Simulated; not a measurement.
# BaHg (Pm-3m): a series of runs

Runs on BaHg. Level: r2SCAN. Tasks: relaxation of cell and atoms.

Everything below comes from runs of the program. Logs are shortened: lines on timing, memory, paths and dates and some standing lists are left out, and cuts for length are marked.

## 1. The structure

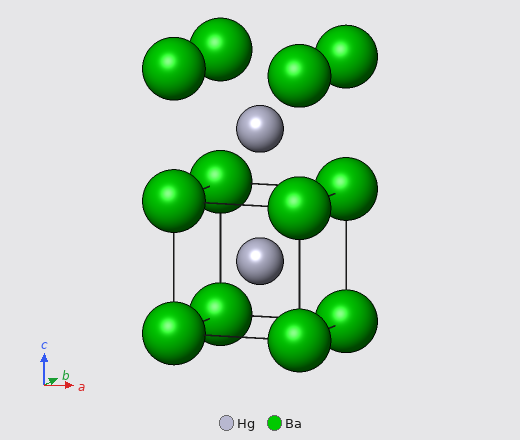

The structure, seen slightly off an axis (mercury light grey, barium green).

The cell comes from a database or a generator and needn't be the stable form of this composition.

## 2. Relaxation of cell and atoms, r2SCAN

Input file input.yaml:

```yaml
crystal:
  lattice:
    - [4.17876004, 0.0, 0.0]
    - [0.0, 4.17876004, 0.0]
    - [0.0, 0.0, 4.17876004]
  atoms:
    - { symbol: Hg, position: [0.5, 0.5, 0.5] }
    - { symbol: Ba, position: [0.0, 0.0, 0.0] }
hamiltonian:
  xc: r2scan
  pseudopotentials: { kind: paw }
kpoints:
  mp_grid: { grid: [7, 7, 7] }
scf:
  occupations: { method: fermi_dirac, width: 0.05 }
output:
  forces: true
  stress: true
  eigenvalues: true
relax:
  f_tol: 0.01
  max_steps: 40
  cell: { stress_tol: 0.05 }
```

Potentials or basis: built-in PAW.

Started as:

```sh
$ dft run input.yaml --threads 2 --pin off --max-ram 5632MiB --backend cpu --events-out ev --progress --plain --runs-dir out
```

What it wrote:

```text
Warning: RAYON_NUM_THREADS=2 ignored (pool sized by the plan → 2); use --threads N
Engine: dft, x86_64-unknown-linux-gnu
Pseudopotentials: kind: paw
Pseudopotential: Hg, paw, valence charge 20, recommended cutoff 500 eV (meta_gga), Hg.paw
Pseudopotential: Ba, paw, valence charge 10, recommended cutoff 500 eV (meta_gga), Ba.paw
Functional definition: r2SCAN
  parameter k0 = 0.174
  parameter k1 = 0.065
  parameter a1 = 4.9479
  exchange = r2scan_x(k0 = k0, k1 = k1, a1 = a1)
  correlation = r2scan_c
Crystal: 2 atoms, lattice volume = 72.970 Å³
Basis set: ecut = 500 eV, 1863 PW (Γ), exchange–correlation on 128×128×128 points (64 copies of the dense FFT grid, shifted against one another)
Bands: 19, of which v1, the nominal top of the filled ones, is band 15 counted from 1 (14 counted from 0)
Symmetry: 48 space group operations
Space group: Pm-3m (ITA 221), of the structure as read, at distance tolerance 4.2e-5 Å
k-points: 20 of 343
Non-local potential: Hg, projectors of the file, l = 0: 3, l = 1: 2, l = 2: 2, l = 3: 1
Non-local potential: Ba, projectors of the file, l = 0: 3, l = 1: 2, l = 2: 2, l = 3: 2
PAW form: soft (Blöchl's): semilocal exchange-correlation on the pseudo side does not see the compensation charge
PAW frozen core: Hg, regenerated for the run's functional (the file was generated under x = pbe(κ = 0.804, μ = 0.2195149727645171), c = pbe(β = 0.06672455060314922))
PAW frozen core: Ba, regenerated for the run's functional (the file was generated under x = pbe(κ = 0.804, μ = 0.2195149727645171), c = pbe(β = 0.06672455060314922))
PAW one-centre angular grid: Hg, 590 points (default); XC on 160 Gauss nodes
PAW one-centre angular grid: Ba, 302 points (default); XC on 160 Gauss nodes
Initial density: superposition of atomic densities (neutral atoms: chi_scale 0, normalization atom), corrected by the library's trained network
Initial wavefunctions: pseudopotential atomic-orbital guess
Functional: x = r2scan, c = r2scan; τ floored in thin density (d = 2e-4 eV/Å³)
SCF iter   1: F=—  HF=-19793.419659 eV  |F-HF|=—  |Δ(HF+E_count)|=         —  Δρ=6.34e-3  dr2=6.16e-2  dr2_τ=3.47e-3  ethr=1.77e-3  ⟨swp⟩=7.5  Hψ=2181  notcnv=0
preconditioner: auto → Kerker (q_TF=auto, 2.353 Å⁻¹)  [metal: Δε(μ)=0.129 eV  Ē_g=10.987 eV  σ=0.050 eV  W_gap=0.47  n_scr=18 (ndim 8)  ℏωp=19.4 eV  f_vac=0.000  D(μ)=1.86/eV (n_scr^D=18)]
SCF iter   2: F=—  HF=-19793.469888 eV  |F-HF|=—  |Δ(HF+E_count)|=   5.02e-2  Δρ=3.33e-3  dr2=2.30e-2  dr2_τ=6.41e-4  ethr=2.05e-4  ⟨swp⟩=3.6  Hψ=936  notcnv=0
SCF iter   3: F=—  HF=-19793.464148 eV  |F-HF|=—  |Δ(HF+E_count)|=   5.74e-3  Δρ=1.20e-3  dr2=3.28e-3  dr2_τ=7.75e-5  ethr=7.66e-5  ⟨swp⟩=3.2  Hψ=661  notcnv=0
SCF iter   4: F=—  HF=-19793.463633 eV  |F-HF|=—  |Δ(HF+E_count)|=   5.15e-4  Δρ=4.09e-4  dr2=1.93e-4  dr2_τ=3.08e-6  ethr=1.09e-5  ⟨swp⟩=2.1  Hψ=631  notcnv=0
SCF iter   5: F=—  HF=-19793.463695 eV  |F-HF|=—  |Δ(HF+E_count)|=   6.23e-5  Δρ=1.33e-4  dr2=1.22e-5  dr2_τ=1.02e-6  ethr=6.42e-7  ⟨swp⟩=2.0  Hψ=583  notcnv=0
SCF iter   6: F=—  HF=-19793.463705 eV  |F-HF|=—  |Δ(HF+E_count)|=   9.67e-6  Δρ=3.21e-5  dr2=9.88e-7  dr2_τ=1.79e-7  ethr=4.06e-8  ⟨swp⟩=2.1  Hψ=689  notcnv=0
SCF iter   7: F=—  HF=-19793.463706 eV  |F-HF|=—  |Δ(HF+E_count)|=   8.09e-7  Δρ=1.26e-5  dr2=1.53e-7  dr2_τ=5.19e-9  ethr=3.29e-9  ⟨swp⟩=2.0  Hψ=523  notcnv=0
SCF iter   8: F=-19793.463706 eV  HF=-19793.463706 eV  |F-HF|=4.05e-9  |Δ(HF+E_count)|=   2.46e-7  Δρ=3.17e-6  dr2=8.15e-9  dr2_τ=8.94e-10  ethr=3.33e-10  ⟨swp⟩=6.7  Hψ=2175  notcnv=0
SCF 1 converged in 8 iterations: F = -19793.463706 eV  dr2 = 8.15e-9
relax step   1: F+E_penalty+E_count = -19793.46370616 eV  Δ(F+E_penalty+E_count) = +0.000e0 eV  max|allowed force component| = 1.780e-28 eV/Å  Δτ_max = 0.0000 Å  P = -0.229 GPa  Ω = 72.970 Å³  (8 SCF iters, dr2 threshold 1.00e-7 eV, accepted)
Crystal: 2 atoms, lattice volume = 72.539 Å³
Basis set: ecut = 500 eV, 1839 PW (Γ), exchange–correlation on 128×128×128 points (64 copies of the dense FFT grid, shifted against one another)
Initial density: handed on by an earlier stage of this run
Initial wavefunctions: those handed on with the density
iter 1 solved again at ethr=4.43e-7 eV; its pass at ethr=3.10e-3 eV (dr2=1.33e-4 eV) is discarded
SCF iter   1: F=—  HF=-19793.462498 eV  |F-HF|=—  |Δ(HF+E_count)|=         —  Δρ=4.15e-4  dr2=2.33e-4  dr2_τ=1.04e-3  ethr=4.43e-7  ⟨swp⟩=2.8  Hψ=2496  notcnv=0
eigensolver tolerance schedule calibrated: the retry pair's looser diagonalisation under-reported the residual by θ = 0.43 (0.11/decade); ethr = c·dr2/N_el runs at the constant in force after the calibration composes with the one it found (an armed cap, an earlier calibration), c = 8.0e-2
preconditioner: auto → Kerker (q_TF=auto, 2.355 Å⁻¹)  [metal: Δε(μ)=0.110 eV  Ē_g=10.852 eV  σ=0.050 eV  W_gap=0.42  n_scr=18 (ndim 8)  ℏωp=19.5 eV  f_vac=0.000  D(μ)=1.94/eV (n_scr^D=18)]
SCF iter   2: F=—  HF=-19793.464196 eV  |F-HF|=—  |Δ(HF+E_count)|=   1.70e-3  Δρ=1.74e-4  dr2=6.04e-5  dr2_τ=2.34e-6  ethr=4.43e-7  ⟨swp⟩=2.0  Hψ=660  notcnv=0
SCF iter   3: F=—  HF=-19793.464186 eV  |F-HF|=—  |Δ(HF+E_count)|=   1.00e-5  Δρ=9.49e-5  dr2=1.84e-5  dr2_τ=3.82e-7  ethr=1.61e-7  ⟨swp⟩=1.9  Hψ=409  notcnv=0
SCF iter   4: F=—  HF=-19793.464181 eV  |F-HF|=—  |Δ(HF+E_count)|=   4.23e-6  Δρ=3.00e-5  dr2=7.39e-7  dr2_τ=3.91e-8  ethr=4.93e-8  ⟨swp⟩=2.0  Hψ=544  notcnv=0
SCF iter   5: F=-19793.464181 eV  HF=-19793.464181 eV  |F-HF|=9.48e-9  |Δ(HF+E_count)|=   7.88e-8  Δρ=6.69e-6  dr2=7.70e-8  dr2_τ=5.78e-9  ethr=3.49e-10  ⟨swp⟩=6.8  Hψ=2157  notcnv=0
SCF 2 converged in 5 iterations: F = -19793.464181 eV  dr2 = 7.70e-8
relax step   2: F+E_penalty+E_count = -19793.46418149 eV  Δ(F+E_penalty+E_count) = -4.753e-4 eV  max|allowed force component| = 4.865e-30 eV/Å  Δτ_max = 0.0000 Å  P = -0.072 GPa  Ω = 72.539 Å³  energy of the carried Pulay correction = +6.966e-5 eV  (5 SCF iters, dr2 threshold 1.31e-7 eV, accepted)
Crystal: 2 atoms, lattice volume = 72.342 Å³
iter 1 solved again at ethr=1.00e-7 eV; its pass at ethr=3.10e-3 eV (dr2=3.01e-5 eV) is discarded
SCF iter   1: F=—  HF=-19793.463889 eV  |F-HF|=—  |Δ(HF+E_count)|=         —  Δρ=1.95e-4  dr2=5.19e-5  dr2_τ=2.18e-4  ethr=1.00e-7  ⟨swp⟩=2.7  Hψ=2483  notcnv=0
preconditioner: auto → Kerker (q_TF=auto, 2.356 Å⁻¹)  [metal: Δε(μ)=0.108 eV  Ē_g=10.861 eV  σ=0.050 eV  W_gap=0.42  n_scr=18 (ndim 8)  ℏωp=19.5 eV  f_vac=0.000  D(μ)=1.95/eV (n_scr^D=18)]
SCF iter   2: F=—  HF=-19793.464254 eV  |F-HF|=—  |Δ(HF+E_count)|=   3.65e-4  Δρ=8.23e-5  dr2=1.40e-5  dr2_τ=5.13e-7  ethr=1.00e-7  ⟨swp⟩=2.0  Hψ=660  notcnv=0
SCF iter   3: F=—  HF=-19793.464250 eV  |F-HF|=—  |Δ(HF+E_count)|=   3.15e-6  Δρ=4.54e-5  dr2=4.38e-6  dr2_τ=8.59e-8  ethr=4.67e-8  ⟨swp⟩=1.6  Hψ=397  notcnv=0
SCF iter   4: F=—  HF=-19793.464258 eV  |F-HF|=—  |Δ(HF+E_count)|=   7.27e-6  Δρ=1.46e-5  dr2=1.77e-7  dr2_τ=9.60e-9  ethr=1.46e-8  ⟨swp⟩=2.0  Hψ=527  notcnv=0
SCF iter   5: F=—  HF=-19793.464258 eV  |F-HF|=—  |Δ(HF+E_count)|=   2.04e-8  Δρ=3.36e-6  dr2=1.89e-8  dr2_τ=1.37e-9  ethr=5.89e-10  ⟨swp⟩=2.1  Hψ=663  notcnv=0
SCF iter   6: F=-19793.464258 eV  HF=-19793.464258 eV  |F-HF|=7.49e-10  |Δ(HF+E_count)|=   2.96e-9  Δρ=1.42e-6  dr2=1.68e-9  dr2_τ=2.32e-10  ethr=4.34e-11  ⟨swp⟩=5.2  Hψ=1695  notcnv=0
SCF 3 converged in 6 iterations: F = -19793.464258 eV  dr2 = 1.68e-9
relax step   3: F+E_penalty+E_count = -19793.46425770 eV  Δ(F+E_penalty+E_count) = -7.621e-5 eV  max|allowed force component| = 6.311e-30 eV/Å  Δτ_max = 0.0000 Å  P = +0.001 GPa  Ω = 72.342 Å³  energy of the carried Pulay correction = +1.017e-4 eV  (6 SCF iters, dr2 threshold 1.30e-8 eV, accepted)
Initial wavefunctions: pseudopotential atomic-orbital guess (no wavefunctions were taken with the density)
iter 1 solved again at ethr=1.03e-7 eV; its pass at ethr=3.10e-3 eV (dr2=3.09e-5 eV) is discarded
SCF iter   1: F=—  HF=-19793.464155 eV  |F-HF|=—  |Δ(HF+E_count)|=         —  Δρ=1.42e-5  dr2=2.35e-8  dr2_τ=1.81e-7  ethr=1.03e-7  ⟨swp⟩=3.5  Hψ=3376  notcnv=0
preconditioner: auto → Kerker (q_TF=auto, 2.356 Å⁻¹)  [metal: Δε(μ)=0.109 eV  Ē_g=10.864 eV  σ=0.050 eV  W_gap=0.42  n_scr=18 (ndim 8)  ℏωp=19.5 eV  f_vac=0.000  D(μ)=1.95/eV (n_scr^D=18)]
SCF iter   2: F=—  HF=-19793.464160 eV  |F-HF|=—  |Δ(HF+E_count)|=   5.60e-6  Δρ=7.29e-6  dr2=5.91e-9  dr2_τ=3.62e-9  ethr=7.83e-11  ⟨swp⟩=2.7  Hψ=803  notcnv=0
SCF iter   3: F=—  HF=-19793.464160 eV  |F-HF|=—  |Δ(HF+E_count)|=   8.27e-9  Δρ=9.99e-7  dr2=4.90e-10  dr2_τ=2.15e-10  ethr=1.97e-11  ⟨swp⟩=2.0  Hψ=520  notcnv=0
SCF iter   4: F=—  HF=-19793.464160 eV  |F-HF|=—  |Δ(HF+E_count)|=  1.67e-10  Δρ=3.01e-7  dr2=1.29e-10  dr2_τ=9.17e-12  ethr=1.63e-12  ⟨swp⟩=2.2  Hψ=644  notcnv=0
SCF iter   5: F=—  HF=-19793.464160 eV  |F-HF|=—  |Δ(HF+E_count)|=    0.00e0  Δρ=3.14e-7  dr2=5.59e-11  dr2_τ=2.00e-11  ethr=1.00e-12  ⟨swp⟩=2.0  Hψ=528  notcnv=0
SCF iter   6: F=-19793.464160 eV  HF=-19793.464160 eV  |F-HF|=7.28e-12  |Δ(HF+E_count)|=  2.91e-11  Δρ=1.35e-7  dr2=1.16e-11  dr2_τ=8.13e-13  ethr=1.00e-12  ⟨swp⟩=5.0  Hψ=1993  notcnv=0
SCF 4 converged in 6 iterations: F = -19793.464160 eV  dr2 = 1.16e-11
relax step   4: F+E_penalty+E_count = -19793.46416019 eV  Δ(F+E_penalty+E_count) = +9.750e-5 eV  max|allowed force component| = 2.202e-30 eV/Å  Δτ_max = 0.0000 Å  P = -0.000 GPa  Ω = 72.342 Å³  stress off target by 2.51e-4 GPa  SCF on the basis re-selected at this cell (its energy is not comparable with the rows above)  (6 SCF iters)
basis re-selected at this cell: Δ(F+E_penalty+E_count) = +9.750e-5 eV, ΔP = -0.001 GPa vs the last step (what re-selecting the basis moved, of the pressure what is left beyond the Pulay correction that the steps carried, after the strain that the cell walked since its last selection, with what the two solves' SCF thresholds leave and, on support functions, any second-order correction that the steps lacked; it is no measure of the basis error at this ecutwfc). This SCF's stress stands 2.51e-4 GPa from its target on what of the cell is left free (relax.cell.stress_tol is 5.00e-2 GPa) and its largest allowed force component is 2.20e-30 eV/Å (relax.f_tol is 1.00e-2 eV/Å): within both
SCF converged after 6 iterations
Free energy (F): -19793.464160 eV
Harris-Foulkes:  -19793.464160 eV  (|F-HF|=7.28e-12)
Internal energy: -19793.448480 eV  (E = F + TS)
E sigma→0 (E₀):  -19793.456320 eV
Entropy (-TS):   -0.015680 eV (-7.840 meV/atom)
Fermi energy:    10.288835 eV
--- Per-component energies (eV) ---
  E_band       = -549.906275
  E_kinetic    = 772.753575
  E_local      = -3656.609554  (includes V_loc(G=0)·N_el)
  E_nonlocal   = 127.959884
  E_hartree    = 1556.178277
  E_xc         = -365.528474
  E_vxc        = -438.486474  (∫ρ·V_xc dr)
  E_paw        = -15222.535093  (= ΣΔE_a)
  E_vpaw       = -495.806874  (= ΣTr[D̂ρ^β])
  E_aug_tail   = 0.000376  (compensation charges beyond the density's cutoff)
  E_vtau       = 27.925984  (kinetic-family band-sum trace: ∫τ·v_τ [+ j·A + Jᵃ·Aᵃ] dr)
  E_ewald      = -3005.588959
  E_core_change = -0.078512  (= ΣΔE_core)
  E_smearing   = -0.015680  (= −TS)
  E_closure    = -0.000000  (closes the sum)
  Σ components = -19793.464160   (vs F -19793.464160, Δ=0.00e0)
--- Forces (eV/Å), atoms counted from 1 ---
  atom   1  Hg     0.00000000     0.00000000     0.00000000
  atom   2  Ba     0.00000000    -0.00000000     0.00000000
  max |Σ_I F_I| component: 4.34e-30 eV/Å
--- Stress (GPa, compression-positive) ---
       -0.000251      -0.000000      -0.000000
       -0.000000      -0.000251      -0.000000
       -0.000000      -0.000000      -0.000251
  P = ⅓ Tr σ = -0.0003 GPa (-0.003 kbar)
--- Band table (eV; the first three rows and the last of 20) ---
  k-point 0: bands = ["-107.4145", "-55.2114", "-55.2114", "-55.2114", "-19.1849", "-3.8098", "-3.8098", "-3.8098", "2.6260", "2.6260", "2.8633", "2.8633", "2.8633", "3.8379", "11.3230", "11.3230", "14.0962", "14.0962", "14.0962"]
  k-point 1: bands = ["-107.4145", "-55.2115", "-55.2114", "-55.2114", "-19.1781", "-3.9227", "-3.8035", "-3.8035", "2.6348", "2.6805", "2.8625", "2.8625", "2.8668", "4.0887", "11.1472", "11.3522", "13.4045", "13.4045", "13.4888"]
  k-point 2: bands = ["-107.4145", "-55.2116", "-55.2114", "-55.2114", "-19.1628", "-4.1614", "-3.7892", "-3.7892", "2.6548", "2.8006", "2.8612", "2.8612", "2.8744", "4.7543", "9.9379", "11.4231", "12.5525", "12.5525", "14.0228"]
  k-point 19: bands = ["-107.4144", "-55.2117", "-55.2117", "-55.2117", "-19.0873", "-4.1676", "-4.1676", "-4.1673", "2.8082", "2.8391", "2.8391", "3.0429", "3.0429", "6.6157", "9.2044", "9.2044", "9.8213", "15.3599", "15.3599"]
--- Relaxed structure (3 steps of the walk, 3 accepted, 1 SCFs on fresh bases) ---
  F+E_penalty+E_count = -19793.46416019 eV   max|allowed force component| = 2.202e-30 eV/Å   (the final SCF, on the basis selected at the relaxed cell)
  cell:  # Å, volume = 72.3423 Å³
    - [4.166750130608304, -2.343214765671137e-33, 0.0]
    - [-2.311115933264683e-33, 4.166750130608304, 1.6049416203226965e-35]
    - [0.0, 1.6049416203226965e-35, 4.166750130608304]
  atoms:
    - { symbol: Hg, position: [0.5, 0.5, 0.5] }
    - { symbol: Ba, position: [-1.5842939343800747e-35, 2.8805344256355963e-36, 9.601781417690815e-37] }
```

Run time: 8.1 s. Hardware: 2 threads of Intel Xeon Platinum 8259CL at 2.50GHz (Skylake/Cascade Lake), shared host; peak memory 0.56 GiB.

What came out:

- Free energy: -19793.4642 eV
- Relaxed volume: 36.17 Å³/atom
- Relaxed cell: a = 4.167 Å, b = 4.167 Å, c = 4.167 Å, α = 90.00°, β = 90.00°, γ = 90.00°
- Space group after relaxing: Pm-3m (No. 221)
- Energy gained by relaxing: 0.2 meV/atom
- Ionic steps: 4
- Pressure after relaxing: 0.0 GPa
- Band gap on the k mesh: none (metal or under the smearing width)

Step by step:
| step | energy change (eV) | largest force (eV/Å) | volume (Å³) |
| --- | --- | --- | --- |
| 1 | 0.0000 | 0.0000 | 72.97 |
| 2 | -0.0005 | 0.0000 | 72.54 |
| 3 | -0.0006 | 0.0000 | 72.34 |
| 4 | -0.0005 | 0.0000 | 72.34 |

Final structure:
```
CELL_PARAMETERS angstrom
4.16675 0.00000 0.00000
0.00000 4.16675 0.00000
0.00000 0.00000 4.16675
ATOMIC_POSITIONS crystal
Hg 0.50000 0.50000 0.50000
Ba 0.00000 0.00000 0.00000
```

Levels at points of the mesh, in eV from the Fermi level:
| k point | band 11 | band 12 | band 13 | band 14 | band 15 | band 16 | band 17 | band 18 | band 19 |
| --- | --- | --- | --- | --- | --- | --- | --- | --- | --- |
| (0.00, 0.00, 0.00) | -7.43 | -7.43 | -7.43 | -6.45 | 1.03 | 1.03 | 3.81 | 3.81 | 3.81 |

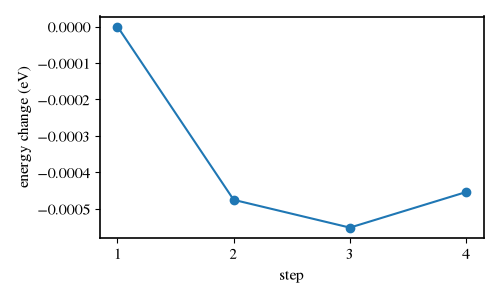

Energy along the run.

Caveat: the plane-wave basis is chosen anew once the cell has moved, so the energies of steps on either side of that aren't comparable. Zero-point motion and thermal expansion aren't in these numbers.

## 3. Relaxation of cell and atoms, r2SCAN, target pressure 2 GPa, at which the enthalpy is minimised

input.yaml, as its differences from that of step 2:

```diff
@@ -19,2 +19,6 @@
   eigenvalues: true
+  write_density: true
+  write_potential: true
+  elf: true
+  volumetric_format: npy
 relax:
@@ -22,2 +26,2 @@
   max_steps: 40
-  cell: { stress_tol: 0.05 }
+  cell: { stress_tol: 0.05, p_target: 2.0 }
```

Potentials or basis: built-in PAW.

Started as:

```sh
$ dft run input.yaml --threads 2 --pin off --max-ram 5632MiB --backend cpu --events-out ev --progress --plain --runs-dir out
```

Wall time 10 s (2 threads of Intel Xeon Platinum 8259CL at 2.50GHz (Skylake/Cascade Lake), shared host); peak memory 0.58 GiB.

It converged, with:

- Free energy: -19793.4379 eV
- Relaxed volume: 33.93 Å³/atom
- Relaxed cell: a = 4.079 Å, b = 4.079 Å, c = 4.079 Å, α = 90.00°, β = 90.00°, γ = 90.00°
- Space group after relaxing: Pm-3m (No. 221)
- Energy change on relaxing (the enthalpy is what falls): +12.9 meV/atom
- Ionic steps: 5
- Pressure after relaxing: 2.0 GPa
- Band gap on the k mesh: none (metal or under the smearing width)

Step by step:
| step | energy change (eV) | largest force (eV/Å) | volume (Å³) |
| --- | --- | --- | --- |
| 1 | 0.0000 | 0.0000 | 72.97 |
| 2 | 0.0145 | 0.0000 | 68.85 |
| 3 | 0.0266 | 0.0000 | 67.74 |
| 4 | 0.0250 | 0.0000 | 67.87 |
| 5 | 0.0258 | 0.0000 | 67.87 |

Final structure:
```
Hg Ba
1.0
     4.07899    0.00000    0.00000
     0.00000    4.07899    0.00000
     0.00000    0.00000    4.07899
Hg Ba
1 1
Direct
  0.50000 0.50000 0.50000
  0.00000 0.00000 0.00000
```

Levels at points of the mesh, in eV from the Fermi level:
| k point | band 12 | band 13 | band 14 | band 15 | band 16 | band 17 | band 18 | band 19 |
| --- | --- | --- | --- | --- | --- | --- | --- | --- |
| (0.00, 0.00, 0.00) | -7.53 | -7.53 | -6.65 | 1.03 | 1.03 | 3.99 | 3.99 | 3.99 |

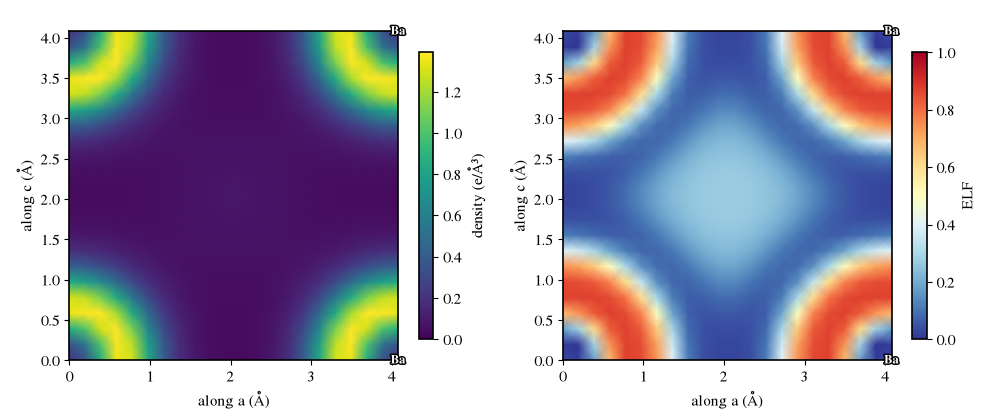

Density (left) and ELF (right) in the ac plane at y = 0.000 (fractional), which holds Ba. Only atoms in the plane are labelled. Both are smooth PAW fields of the valence electrons: close to the nuclei they are not physical.

Caveat: the plane-wave basis is chosen anew once the cell has moved, so the energies of steps on either side of that aren't comparable.
